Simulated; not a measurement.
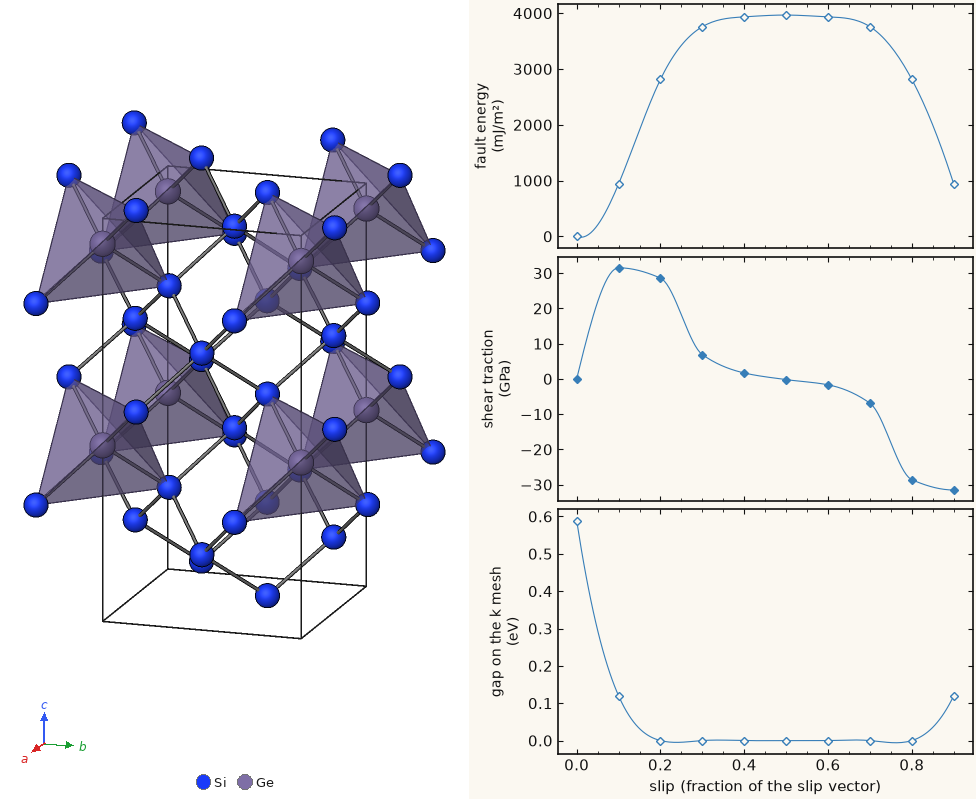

Fault energy, shear traction and gap on the k mesh against slip for Si₇Ge, space group P-43m (No. 215). The cell is drawn beside the plot.

The points at slip 0.6, 0.7, 0.8 and 0.9 follow from computed ones by symmetry.

The highest fault energy among the points, a lower bound to the barrier to rigid slip along this vector, is 3970 mJ/m² at slip 0.5; no local minimum, hence no metastable fault, shows among the points. The shear traction goes from 0.00 GPa at slip 0.0 to −31.52 GPa at 0.9, not monotonically, with a high of 31.52 GPa at 0.1. The gap on the k mesh is closed at 7 of the 10 points and is largest, 0.589 eV, at 0.0. The spacing at cut is 1.38 Å.

Computed with an electronic-structure code: rigid slide of a crystal across a plane by tilting cell vector c, one fault a cell, unrelaxed, by plane-wave density functional theory with PAW datasets, free energies less that of the undisturbed cell; scalar-relativistic. Level: r2SCAN, no spin polarisation.

wave cutoff 500 eV; k mesh 6×6×3; occupations Gaussian; smearing width 0.05 eV; k shift (0, 0, 0) (mesh steps); start relaxed; height of the cut 0 (fraction of cell vector c); slip vector (1, 0) (multiples of cell vectors a and b).

The given structure:
```xyz
16
Lattice="0.0000 -5.4680 0.0000 0.0000 0.0000 -5.4680 10.9359 0.0000 0.0000" Properties=species:S:1:pos:R:3 pbc="T T T"
Si    0.6902   -4.0877   -4.0877
Si    6.1582   -4.0877   -4.0877
Si   10.2459   -2.7340   -2.7340
Si    4.7779   -2.7340   -2.7340
Si    2.0439   -2.7340    0.0000
Si    7.5119   -2.7340    0.0000
Si    2.0439    0.0000   -2.7340
Si    7.5119    0.0000   -2.7340
Si    3.3976   -4.0877   -1.3803
Si    8.8656   -4.0877   -1.3803
Si    3.3976   -1.3803   -4.0877
Si    8.8656   -1.3803   -4.0877
Si    0.6902   -1.3803   -1.3803
Si    6.1582   -1.3803   -1.3803
Ge   10.2459    0.0000    0.0000
Ge    4.7779    0.0000    0.0000
```

Limits of the calculation: gap closes along the scan on a mesh chosen for the insulator; odd k mesh can miss points on the zone edge.

Timing: 6 of the runs behind this (r2SCAN single point; inputs of 16 atoms) took 19 to 63 s of wall time each (median 58 s), on 2 threads of Intel Xeon 6975P-C (Granite Rapids). Launch command: `dft run input.yaml --threads 2 --pin off --max-ram 5120MiB --backend cpu --events-out ev --progress --plain --runs-dir out`. The hosts were shared, so the times are rough. The program was a development build.
